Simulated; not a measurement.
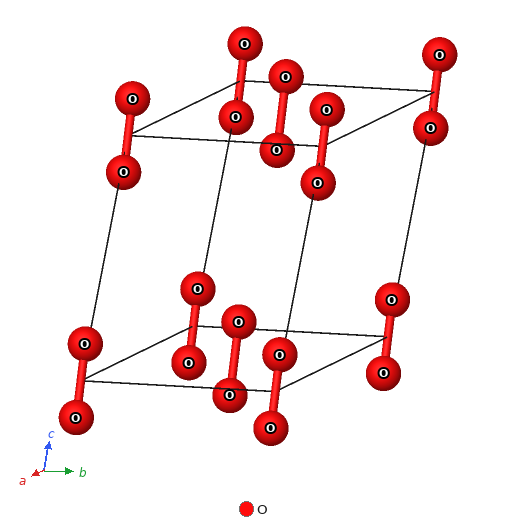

Ball-and-stick representation of a periodic structure, projected slightly off an axis. One conventional unit cell is framed, with atoms on its boundary repeated. Finite groups of bonded atoms are drawn whole.

Unit-cell dimensions: a = 5.29 Å, b = 3.09 Å, c = 4.05 Å, α = 90.00°, β = 123.29°, γ = 90.00°.

Bond cut-offs: O–O up to 1.53 Å (cut-off distances).

**Count the atoms in the cell.**

4 (oxygen), counting shared atoms by their share.

**To which lattice type does it belong?**

Base-centred monoclinic.

**Name the space group.**

C2/m (No. 12), with O on 4i.

**What is the coordination of O?**

Each O has one O at about 1.1 Å.

**How far does the bonding extend?**

The bonds build separate O2 groups.

The structure comes from a structure listed in the Materials Project. The cell was then strained or its atoms displaced on purpose. The program was used for an electronic-structure calculation on it.

At this level of theory the cell isn't at rest (compressed, at 15 GPa and force components up to 7.1 eV/Å), so its distances can differ from those at equilibrium, the more so the softer the solid.

Time and hardware: the run behind this (2 atoms in its input) took 5 s (wall time) on one thread of Arm Neoverse V1, with a peak memory of 0.32 GiB. The command was `dft run input.yaml --threads 1 --pin off --max-ram 3072MiB --backend cpu --events-out ev --progress --plain --runs-dir out`. The host was shared, so the time is rough. The program was a development build.
